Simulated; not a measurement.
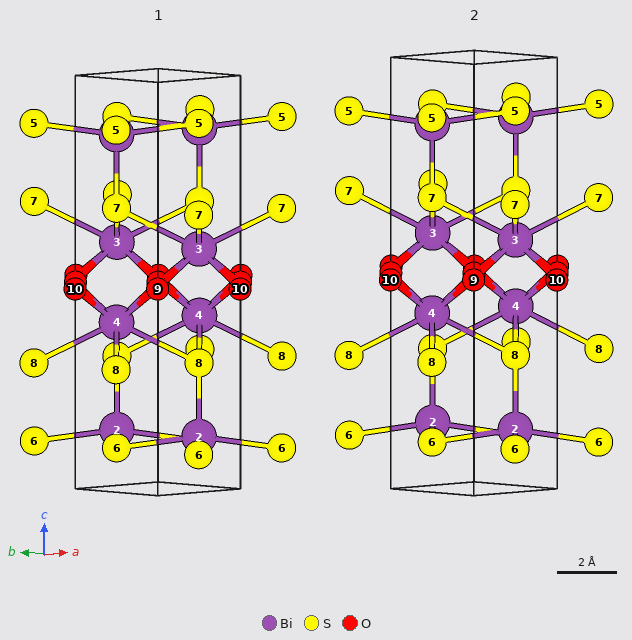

Two geometries of crystalline Bi$_{2}$S$_{2}$O (set up in P4/nmm): one is the relaxed structure, the other was perturbed away from it. A ball-and-stick model of the cell of the calculation, seen from a free direction.

Theory: DFT r2SCAN, scalar-relativistic, plane waves, PAW. (plane-wave cutoff 500 eV; k-point mesh 8 × 8 × 2; occupations gaussian; smearing width 0.02 eV; no spin polarisation)

Which is the distorted one, and what does the distortion cost?

Answer. Structure 2 is the perturbed one. The volume is changed by +6.0 %. The cell's shape and the atoms are relaxed at that volume. The volume changes by +6.0 %, with a = b 3.960 → 3.990 Å (+0.8 %), c 14.068 → 14.685 Å (+4.4 %). The largest moves relative to the cell, 0.16 Å, are those of Bi atoms. By element the largest moves are Bi 0.16 Å, S 0.13 Å. O stays in place. Near-neighbour distances before and after: Bi–S 3.122 → 3.166 Å, Bi–S 2.826 → 2.854 Å, Bi–O 2.341 → 2.354 Å, Bi–S 2.507 → 2.518 Å. The space group stays P4/nmm (No. 129). The energy rises by 12.2 meV per atom. The pressure goes from 0.0 to −2.4 GPa.

Limits of the set-up: without a dispersion correction the spacing of layers or molecules that only dispersion holds together is unreliable.

Wall time of the runs with 10 atoms in the input: r2SCAN single point, 2.4 min; r2SCAN fixed-volume relaxation, 3.3 min. They ran on 2 threads of Arm Neoverse V2. The times give a sense of scale, and aren't a controlled comparison. The hosts were shared with other jobs. The program was a development build.
